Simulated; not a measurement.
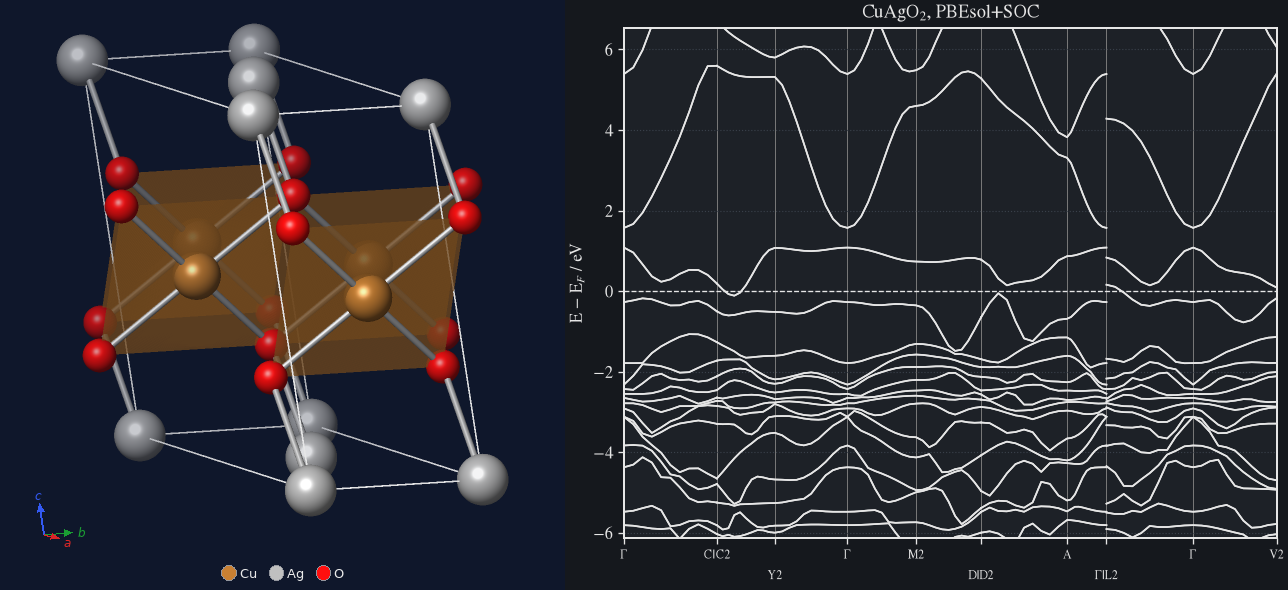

Describe the figure.

Band structure of CuAgO₂, space group C2/m (No. 12), 4 atoms in the cell, CuAgO2 type, beside the structure. Computed with an electronic-structure code: DFT PBEsol, spin-orbit coupling, plane waves, PAW, 10×10×6 k mesh, 420 eV cutoff. Energies are counted from the Fermi level.

A metal: 4 spinor bands cross the Fermi level along this path (the two partners of a degenerate pair count as two). The last band that the electron count would fill rises to 0.16 eV above the Fermi level at L2, leaving holes there, and the next band dips to 0.11 eV below it between C2 and Y2, holding electrons: an overlap of 0.27 eV, small enough to call it a semimetal. At Y2 the nearest levels lie 0.52 eV below and 1.07 eV above the Fermi level.

The PBEsol single point with spin-orbit coupling behind this (4 atoms in its input) took 55 s on 4 threads of Intel Xeon 6975P-C (Granite Rapids), with a peak memory of 1.9 GiB. The host was shared with other jobs. The program was a development build.
